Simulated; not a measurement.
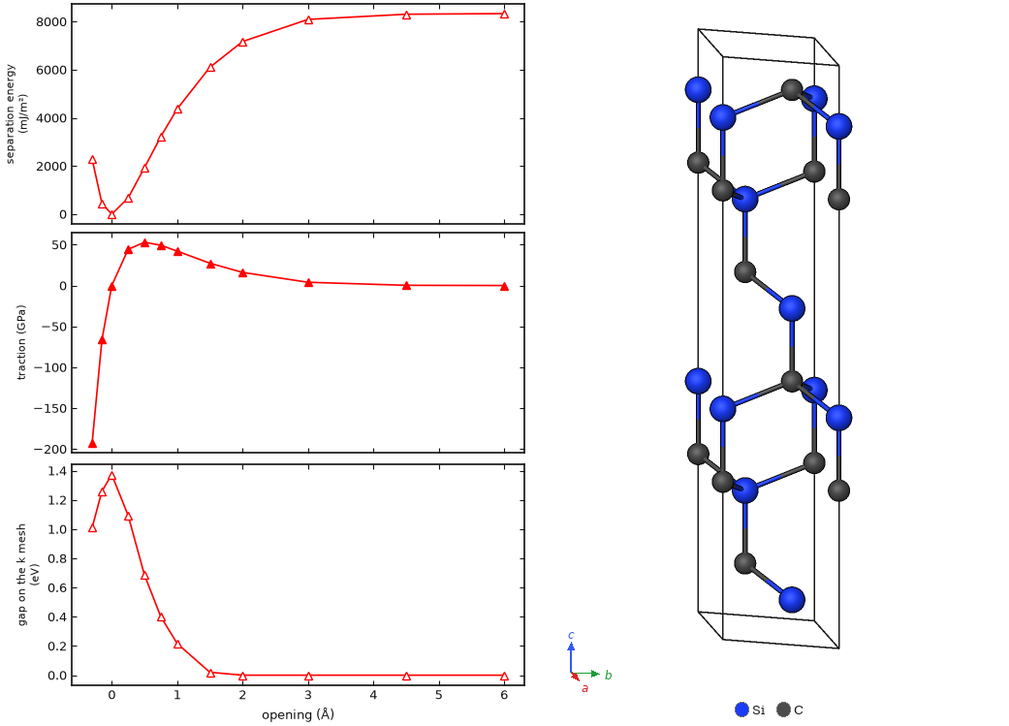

Method: rigid opening of a crystal across a plane by lengthening cell vector c along the normal, one cut a cell, unrelaxed, by plane-wave density functional theory with PAW datasets, free energies less that of the undisturbed cell; scalar-relativistic. Level: PBE, no spin polarisation.

wave cutoff 420 eV; k mesh 10×10×2; occupations Gaussian; smearing width 0.05 eV; k shift (0, 0, 0) (mesh steps); start relaxed; height of the cut 0 (fraction of cell vector c).

Starting cell:
```
CELL_PARAMETERS angstrom
2.18986 -2.18986 0.00000
2.18986 0.00000 -2.18986
8.75946 8.75946 8.75946
ATOMIC_POSITIONS crystal
Si 0.00000 0.00000 0.39580
Si 0.33333 0.33333 0.22913
Si 0.66667 0.66667 0.56247
Si 0.00000 0.00000 0.89580
Si 0.33333 0.33333 0.72913
Si 0.66667 0.66667 0.06247
C 0.66667 0.66667 0.43747
C 0.00000 0.00000 0.27080
C 0.33333 0.33333 0.60413
C 0.66667 0.66667 0.93747
C 0.00000 0.00000 0.77080
C 0.33333 0.33333 0.10413
```

Separation energy, traction and gap on the k mesh against opening for SiC, space group F-43m (No. 216). The cell is drawn beside the plot.

The energy levels off at about 8330 mJ/m², the work of separating the two rigid halves, or 4170 mJ/m² for each new face on average. The energy rises on both sides of the starting structure, which is therefore the lowest of these points. The separation energy is 2282.5 mJ/m² at opening −0.30 Å and 8332.5 mJ/m² at 6.00 Å; the lowest computed point is at opening 0.00 Å (0.0 mJ/m²), and no other minimum shows. The traction goes from −192 GPa at opening −0.30 Å to 0 GPa at 6.00 Å, not monotonically, with a high of 53 GPa at 0.50 Å. The gap on the k mesh is closed at 4 of the 12 points and is largest, 1.373 eV, at 0.00 Å.

Caveats: gap closes along the scan on a mesh chosen for the insulator.

Time and hardware: 12 of the runs behind this (PBE single point; inputs of 12 atoms) took 2.5 to 11 s of wall time each (median 3.1 s), on 2 threads of Intel Xeon 6975P-C (Granite Rapids). Launch command: `dft run input.yaml --threads 2 --pin off --max-ram 5120MiB --backend cpu --events-out ev --progress --plain --runs-dir out`. The hosts were shared, and the program was a development build.
